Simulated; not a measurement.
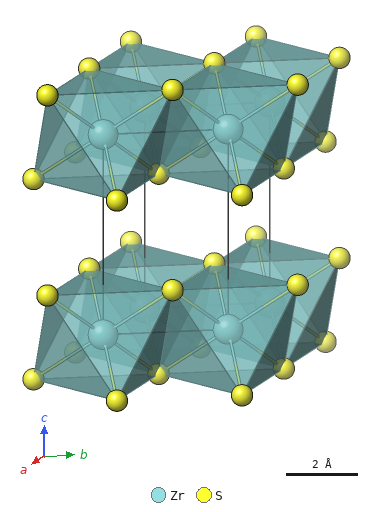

A crystal of ZrS2 (set up in P-3m1), before the relaxation. A polyhedral model of the cell of the calculation, seen slightly off an axis.

Method: DFT LDA, scalar-relativistic, plane waves, PAW.

Input
```yaml
crystal:
  lattice:
    - [3.6299990406, 0.0, 0.0]
    - [-1.8149995203, 3.1436713848, 0.0]
    - [0.0, 0.0, 5.85]
  atoms:
    - { symbol: Zr, position: [0.0, 0.0, 0.0] }
    - { symbol: S, position: [0.3333333333, 0.6666666667, 0.2492] }
    - { symbol: S, position: [0.6666666667, 0.3333333333, 0.7508] }
basis:
  ecutwfc: 420
kpoints:
  mp_grid: { grid: [12, 12, 6] }
hamiltonian:
  xc: lda
scf:
  occupations: { method: gaussian, width: 0.02 }
output:
  forces: true
  stress: true
  eigenvalues: true
relax:
  adjacent_minimum: "off"
  f_tol: 0.005
  max_steps: 80
  cell: { stress_tol: 0.05 }
```

Run as
```bash
dft run input.yaml --threads 1 --pin off --max-ram 3072MiB --backend cpu --events-out ev --progress --plain --runs-dir out
```

Predict the outcome.

The energy falls by 6.8 meV per atom in 3 accepted moves (4 points after the start). The largest force component goes from 0.22 to 0.0044 eV/Å. The pressure goes from −2.59 to 0.00 GPa. The SCF was repeated once at an unchanged geometry on a basis and grid sized afresh for the cell, which shifted the energy by 0.1 meV per atom at most. The largest moves relative to the cell, 0.044 Å, are those of S2 and S3. S3 goes along −c. Zr stays in place. Cell: a = b 3.630 → 3.595 Å (−1.0 %), c 5.850 → 5.650 Å (−3.4 %). Volume −5.3 %. Some distances before and after: Zr1–S2 2.553 → 2.533 Å. The space group stays P-3m1 (No. 164).

After the run, drawn alike:

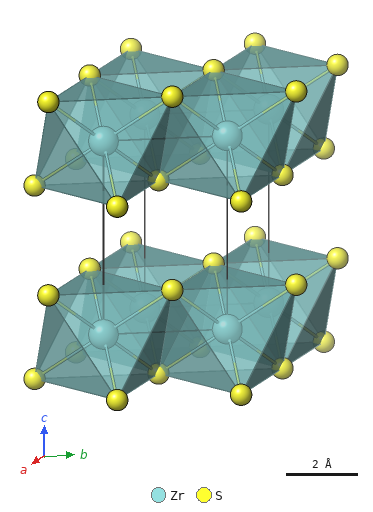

Timing: a run of the LDA cell relaxation behind this (3 atoms in its input) took 70 s of wall time on one thread of Intel Xeon at 2.5 GHz (Skylake/Cascade Lake), with a peak memory of 0.42 GiB. The host was shared, so the time is rough. The program was a development build.
